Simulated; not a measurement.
**Single-point calculation of SnO2**

- system: SnO2 (6 atoms in the cell)
- method: DFT r2SCAN, scalar-relativistic, plane waves, PAW, no spin polarisation

The structure derives from an entry of the Crystallography Open Database. It belongs to a series of runs on one base structure; here: atom 3 (O) moved +0.300 A towards its neighbour atom 1 (Sn) at 2.059 A. Figures and captions count atoms from 1; the log counts them from 0 in places.

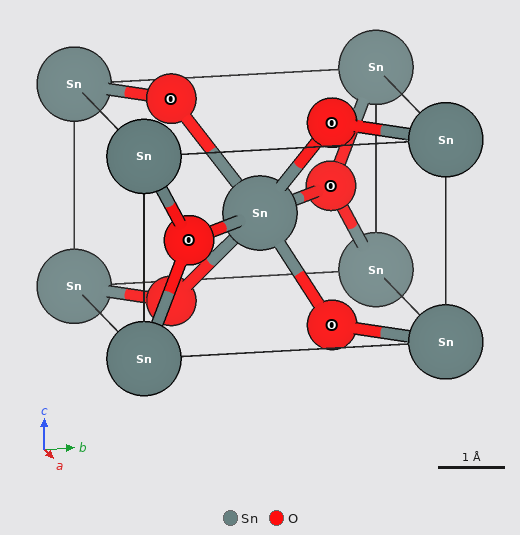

The input geometry (ball-and-stick view of the cell of the calculation, seen slightly off an axis). An atom can appear more than once, as a periodic image. Near neighbours in the periodic cell (some may lie outside the picture): Sn has 6 O at 1.76 to 2.27 Å; O has 3 Sn at 1.76 to 2.27 Å.

### Summary

| quantity | value |
| --- | --- |
| outcome | converged |
| space group (tolerance 0.01 Å) | Amm2 (38) |
| electrons treated | 52 |
| free energy | −14351.0872 eV |
| Fermi energy | 9.633 eV |
| gap on the k-point mesh | 1.45 eV |
| pressure | 6.53 GPa |
| largest force (length of the vector) | 10.469 eV/Å |
| hardware | 1 thread of Arm Neoverse V1, 24 GiB of memory available, shared host |
| wall time | 47 s |
| peak memory | 0.49 GiB |

### The input
```yaml
crystal:
  lattice:
    - [4.7602164773, 0.0, 0.0]
    - [0.0, 4.7602164773, 0.0]
    - [0.0, 0.0, 3.2005650988]
  atoms:
    - { symbol: Sn, position: [0.0, 0.0, 0.0] }
    - { symbol: Sn, position: [0.5, 0.5, 0.5] }
    - { symbol: O, position: [0.2613299716, 0.2613299716, 0.0] }
    - { symbol: O, position: [0.1941065016, 0.8058934984, 0.5] }
    - { symbol: O, position: [0.6941065016, 0.6941065016, 0.0] }
    - { symbol: O, position: [0.8058934984, 0.1941065016, 0.5] }
basis:
  ecutwfc: 500
kpoints:
  mp_grid: { grid: [6, 6, 8] }
hamiltonian:
  xc: r2scan
scf:
  occupations: { method: gaussian, width: 0.05 }
output:
  forces: true
  stress: true
  eigenvalues: true
  write_density: true
  write_potential: true
  elf: true
  volumetric_format: npy
```

Launched with:
```bash
dft run input.yaml --threads 1 --pin off --max-ram 2560MiB --backend cpu --events-out ev --progress --plain --runs-dir out
```

### The program's output
```
Engine: dft, aarch64-unknown-linux-gnu
Pseudopotentials: kind: paw
Pseudopotential: Sn, paw, valence charge 14, recommended cutoff 500 eV (meta_gga), Sn.paw
Pseudopotential: O, paw, valence charge 6, recommended cutoff 500 eV (meta_gga), O.paw
Functional definition: r2SCAN
  parameter k0 = 0.174
  parameter k1 = 0.065
  parameter a1 = 4.9479
  exchange = r2scan_x(k0 = k0, k1 = k1, a1 = a1)
  correlation = r2scan_c
Crystal: 6 atoms, lattice volume = 72.524 Å³
Basis set: ecut = 500 eV, 1867 PW (Γ), exchange–correlation on 144×144×96 points (64 copies of the dense FFT grid, shifted against one another)
Bands: 32, of which v1, the nominal top of the filled ones, is band 26 counted from 1 (25 counted from 0)
Symmetry: 4 space group operations
Space group: Amm2 (ITA 38), of the structure as read, at distance tolerance 4.2e-5 Å
k-points: 65 of 288 (time reversal used)
Non-local potential: Sn, projectors of the file, l = 0: 2, l = 1: 2, l = 2: 2, l = 3: 2
Non-local potential: O, projectors of the file, l = 0: 2, l = 1: 2, l = 2: 1
PAW form: soft (Blöchl's): semilocal exchange-correlation on the pseudo side does not see the compensation charge
PAW frozen core: Sn, regenerated for the run's functional (the file was generated under x = pbe(κ = 0.804, μ = 0.2195149727645171), c = pbe(β = 0.06672455060314922))
PAW frozen core: O, regenerated for the run's functional (the file was generated under x = pbe(κ = 0.804, μ = 0.2195149727645171), c = pbe(β = 0.06672455060314922))
PAW one-centre angular grid: Sn, 590 points (default); XC on 249 of its mesh's 2787 points in the sphere
PAW one-centre angular grid: O, 302 points (default); XC on 160 Gauss nodes
Initial density: superposition of atomic densities (neutral atoms: chi_scale 0, normalization atom), corrected by the library's trained network
Initial wavefunctions: pseudopotential atomic-orbital guess
Functional: x = r2scan, c = r2scan; τ floored in thin density (d = 2e-4 eV/Å³)
SCF iter   1: F=—  HF=-14350.986095 eV  |F-HF|=—  |Δ(HF+E_count)|=         —  Δρ=1.03e-2  dr2=5.91e-2  dr2_τ=2.93e-1  ethr=1.77e-3  ⟨swp⟩=6.1  Hψ=9199  notcnv=0  defer=11
preconditioner: auto → Resta (q_TF=auto, 2.581 Å⁻¹)  ε∞=3.3  [insulator: Δε(μ)=1.500 eV  Ē_g=20.649 eV  σ=0.050 eV  W_gap=1.00  n_scr=18 (ndim 8)  ℏωp=31.4 eV  f_vac=0.027  D(μ)=0.00/eV (n_scr^D=0)  ε∞_Penn≈3.3]
SCF iter   2: F=—  HF=-14351.088061 eV  |F-HF|=—  |Δ(HF+E_count)|=   1.02e-1  Δρ=6.10e-3  dr2=1.50e-2  dr2_τ=1.05e-3  ethr=1.14e-4  ⟨swp⟩=2.0  Hψ=3920  notcnv=0  defer=107
SCF iter   3: F=—  HF=-14351.087179 eV  |F-HF|=—  |Δ(HF+E_count)|=   8.82e-4  Δρ=1.03e-3  dr2=7.15e-4  dr2_τ=1.22e-4  ethr=2.88e-5  ⟨swp⟩=1.0  Hψ=1973  notcnv=0  defer=107
SCF iter   4: F=—  HF=-14351.087225 eV  |F-HF|=—  |Δ(HF+E_count)|=   4.64e-5  Δρ=4.23e-4  dr2=9.83e-5  dr2_τ=1.53e-5  ethr=1.38e-6  ⟨swp⟩=2.1  Hψ=2939  notcnv=0  defer=107
SCF iter   5: F=—  HF=-14351.087219 eV  |F-HF|=—  |Δ(HF+E_count)|=   6.32e-6  Δρ=1.34e-4  dr2=1.12e-5  dr2_τ=1.50e-6  ethr=1.89e-7  ⟨swp⟩=2.0  Hψ=2789  notcnv=0  defer=107
SCF iter   6: F=—  HF=-14351.087221 eV  |F-HF|=—  |Δ(HF+E_count)|=   2.06e-6  Δρ=4.98e-5  dr2=2.02e-6  dr2_τ=1.45e-7  ethr=2.14e-8  ⟨swp⟩=2.0  Hψ=2874  notcnv=0  defer=107
SCF iter   7: F=—  HF=-14351.087221 eV  |F-HF|=—  |Δ(HF+E_count)|=   3.10e-7  Δρ=1.40e-5  dr2=1.32e-7  dr2_τ=1.67e-8  ethr=3.88e-9  ⟨swp⟩=2.0  Hψ=2843  notcnv=0  defer=107
SCF iter   8: F=-14351.087221 eV  HF=-14351.087221 eV  |F-HF|=3.82e-8  |Δ(HF+E_count)|=   1.72e-8  Δρ=9.04e-6  dr2=5.71e-8  dr2_τ=5.26e-9  ethr=1.92e-10  ⟨swp⟩=15.2  Hψ=15957  notcnv=0
SCF 1 converged in 8 iterations: F = -14351.087221 eV  dr2 = 5.71e-8
  greatest PAW one-centre occupation: 0.996 electrons in one spin orbital (limit 2), on the Sn atom at site 0 (counted from 0), in its partial waves of l = 2
```

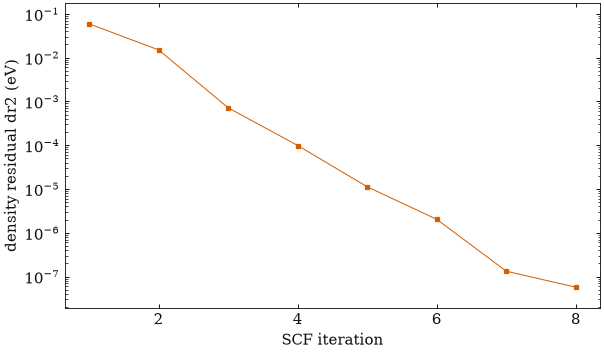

Convergence of the self-consistent field: density residual dr2 against the SCF iteration. The residual falls at every step.

```
SCF converged after 8 iterations
Free energy (F): -14351.087221 eV
Harris-Foulkes:  -14351.087221 eV  (|F-HF|=3.82e-8)
Internal energy: -14351.087221 eV  (E = F + TS)
E sigma→0 (E₀):  -14351.087221 eV
Fermi energy:    9.632588 eV
--- Per-component energies (eV) ---
  E_band       = -166.440784
  E_kinetic    = 1087.677435
  E_local      = -2907.805210  (includes V_loc(G=0)·N_el)
  E_nonlocal   = 132.281683
  E_hartree    = 1511.319658
  E_xc         = -1036.272173
  E_vxc        = -623.274618  (∫ρ·V_xc dr)
  E_paw        = -8986.288455  (= ΣΔE_a)
  E_vpaw       = -917.321859  (= ΣTr[D̂ρ^β])
  E_aug_tail   = 0.004062  (compensation charges beyond the density's cutoff)
  E_vtau       = 39.353004  (kinetic-family band-sum trace: ∫τ·v_τ [+ j·A + Jᵃ·Aᵃ] dr)
  E_ewald      = -4153.347098
  E_core_change = 1.342876  (= ΣΔE_core)
  E_smearing   = -0.000000  (= −TS)
  E_closure    = -0.000000  (closes the sum)
  Σ components = -14351.087221   (vs F -14351.087221, Δ=0.00e0)
--- Forces (eV/Å), atoms counted from 1 ---
  atom   1  Sn    -4.65412308    -4.65412308     0.00000000
  atom   2  Sn    -1.04748700    -1.04748700     0.00000000
  atom   3  O      7.40262430     7.40262430     0.00000000
  atom   4  O      0.28046009    -1.21259596     0.00000000
  atom   5  O     -0.76882716    -0.76882716     0.00000000
  atom   6  O     -1.21259596     0.28046009     0.00000000
  max |Σ_I F_I| component: 5.12e-5 eV/Å
--- Stress (GPa, compression-positive) ---
        8.743783      11.500171       0.000000
       11.500171       8.743783       0.000000
        0.000000       0.000000       2.089945
  P = ⅓ Tr σ = 6.5258 GPa (65.258 kbar)
--- Band table (eV; the first three rows and the last of 65) ---
  k-point 0: bands = ["-13.1597", "-12.3020", "-12.0768", "-12.0419", "-11.8870", "-11.8804", "-11.5869", "-11.3674", "-11.2197", "-11.1652", "-10.7434", "-9.3249", "-9.0705", "-6.6715", "0.5161", "4.4871", "4.9132", "5.0671", "5.6851", "7.0118", "7.3055", "7.7724", "7.8004", "8.0679", "8.0730", "8.9093", "10.3559", "15.8017", "15.8093", "16.1813", "19.6317", "19.6956"]
  k-point 1: bands = ["-13.1075", "-12.3332", "-12.1275", "-12.0596", "-11.8937", "-11.8839", "-11.5703", "-11.5063", "-11.2172", "-11.1817", "-10.6368", "-9.1584", "-8.7805", "-6.8016", "0.5782", "4.6132", "4.9187", "5.0446", "5.7808", "6.1144", "7.1778", "7.2128", "7.2590", "8.0490", "8.1480", "8.7947", "11.2363", "16.1758", "16.4433", "16.6063", "19.0076", "20.1125"]
  k-point 2: bands = ["-12.9715", "-12.4979", "-12.2254", "-12.0075", "-11.9574", "-11.9098", "-11.8777", "-11.3359", "-11.2189", "-11.2111", "-10.2887", "-8.7880", "-8.1860", "-7.1933", "0.7919", "4.5024", "4.7300", "5.0047", "5.3362", "5.9659", "6.2444", "6.4138", "6.6844", "7.9209", "8.0737", "8.4368", "12.6703", "16.4787", "17.8625", "17.8645", "18.5671", "20.4011"]
  k-point 64: bands = ["-12.7738", "-12.7065", "-12.3887", "-12.3553", "-11.9644", "-11.9052", "-11.8633", "-11.2713", "-11.1954", "-11.1526", "-8.9392", "-8.5723", "-8.0282", "-7.5183", "1.0244", "1.1614", "3.8955", "4.0592", "5.7297", "6.4032", "6.7621", "7.1597", "7.7690", "8.1173", "8.1484", "8.2455", "12.9484", "14.2524", "18.5253", "18.9242", "19.9435", "20.2438"]
```

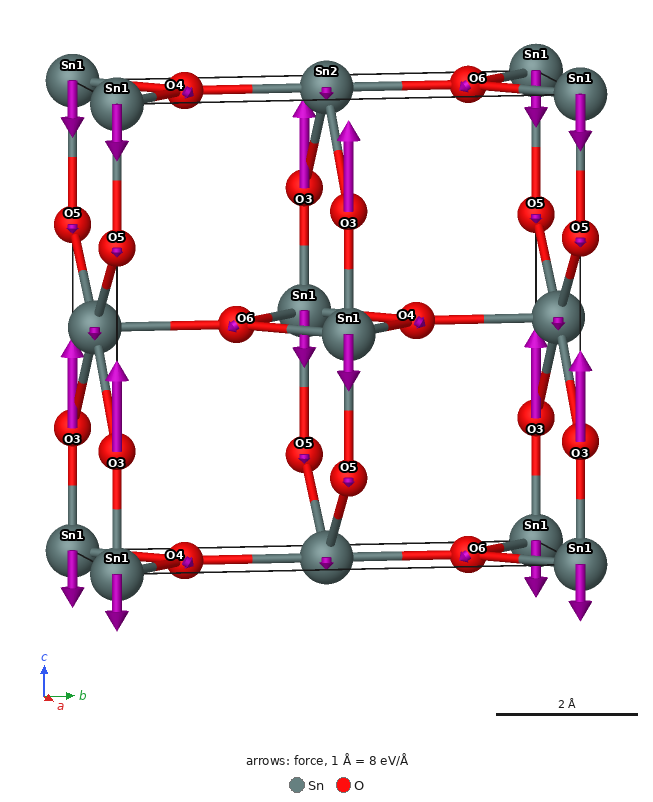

Forces on the atoms as pink arrows (ball-and-stick view of the cell 2 times as large as that of the calculation, set on its symmetry axes, seen slightly off an axis; atoms are numbered from 1 in the order of the input). The largest act on O3 (10.47 eV/Å); Sn1 (6.58 eV/Å). The geometry is not a stationary point of this energy.

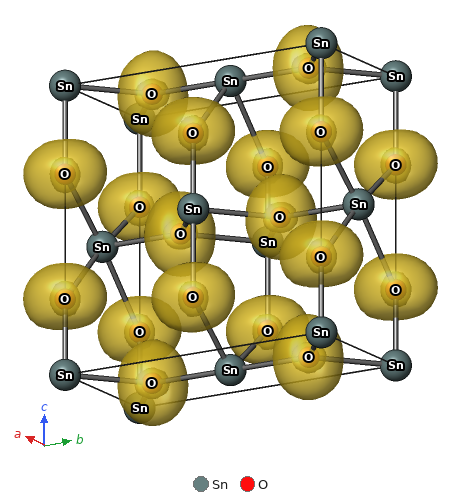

Isosurface of the ELF at 0.7 (yellow), seen at an oblique angle. Only the valence region is drawn (cores and ρ < 0.01 e/Å³ removed). Sticks mark near contacts. The outline is the cell set on symmetry axes. Values along some short contacts: Sn–O (1.76 Å): the ELF is about 0.25 at the midpoint. In a PAW calculation such maps are meaningful between the atoms, not at the nuclei.

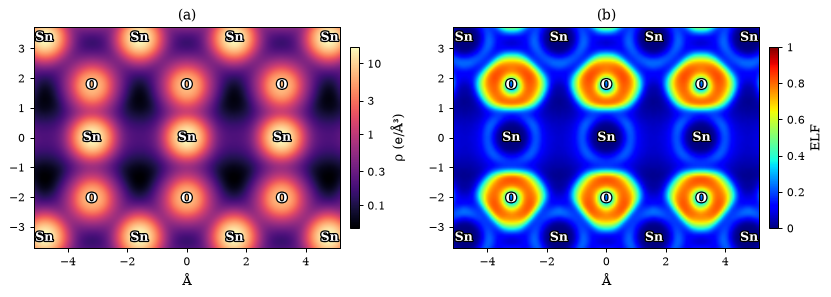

(a) valence electron density; (b) ELF on the (010) plane of the conventional cell. The section cuts through Sn and O sites. Sn–O (1.76 Å): ρ is about 1.2 e/Å³ halfway; the ELF is about 0.25 at the midpoint. Away from the nuclei the density in this plane falls to 0.05 e/Å³ at its lowest.
